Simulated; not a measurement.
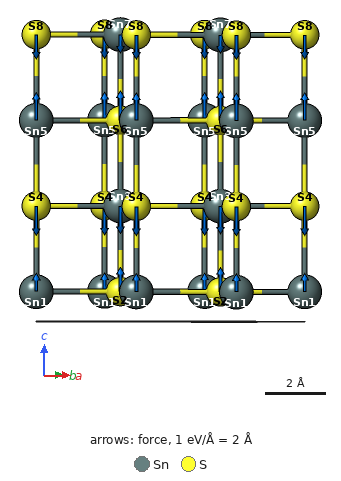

Starting geometry of a slab of composition SnS with the computed forces as blue arrows. Style: ball-and-stick. Shown: the 2 × 1 repeat of the cell, outlined in the plane, without the vacuum, from a free direction.

The calculation used DFT PBEsol, scalar-relativistic, plane waves, PAW; settings changed.

Input file:
```yaml
crystal:
  lattice:
    - [4.0583734769, 0.0, 0.0]
    - [0.0, 4.0583734769, 0.0]
    - [0.0, 0.0, 23.6091102182]
  atoms:
    - { symbol: Sn, position: [0.0, 0.0, 0.3176739797] }
    - { symbol: S, position: [0.5, 0.5, 0.3176739797] }
    - { symbol: Sn, position: [0.5, 0.5, 0.4392246599] }
    - { symbol: S, position: [0.0, 0.0, 0.4392246599] }
    - { symbol: Sn, position: [0.0, 0.0, 0.5607753401] }
    - { symbol: S, position: [0.5, 0.5, 0.5607753401] }
    - { symbol: Sn, position: [0.5, 0.5, 0.6823260203] }
    - { symbol: S, position: [0.0, 0.0, 0.6823260203] }
basis:
  ecutwfc: 420
  xc_grid: 2
kpoints:
  mp_grid: { grid: [7, 7, 1] }
hamiltonian:
  xc: pbesol
scf:
  occupations: { method: gaussian, width: 0.05 }
output:
  forces: true
  eigenvalues: true
relax:
  adjacent_minimum: "off"
  f_tol: 0.02
  max_steps: 60
efield:
  axis: 3
  dipole_correction: true
  ramp_width: 0.04
```

Command:
```bash
dft run input.yaml --threads 1 --pin off --max-ram 3072MiB --backend cpu --events-out ev --progress --plain --runs-dir out
```

### Is this structure relaxed? If not, where do the atoms go?

It isn't relaxed: the largest force vector, on S atoms, is 0.51 eV/Å. The final displacements follow the starting forces only in part (cosine between the two patterns 0.73). The largest moves relative to the layer's centre, 0.40 Å, are those of S4 and S6. S4 goes along the normal (−c). By element the largest moves are S 0.40 Å, Sn 0.17 Å. The lattice vectors keep their values. Among the contacts that change: S4–Sn5 2.870 → 3.442 Å, S2–Sn3 2.870 → 2.580 Å, Sn1–S2 2.870 → 2.879 Å. Among the angles between lasting bonds that change: Sn1–S2–Sn1 180.0° → 170.8°, S2–Sn1–S2 180.0° → 170.8°, Sn1–S2–Sn3 90.0° → 94.6°. Over 4 accepted moves (5 points after the start) the energy falls by 0.380 eV per cell of the calculation. Largest force component: 0.51 eV/Å at the start, 0.017 eV/Å at the end. 1 step only repeated the SCF at the same geometry.

Time and hardware: the run behind this (8 atoms in its input) took 1.7 min (wall time) on one thread (processor not recorded). The program was a development build.
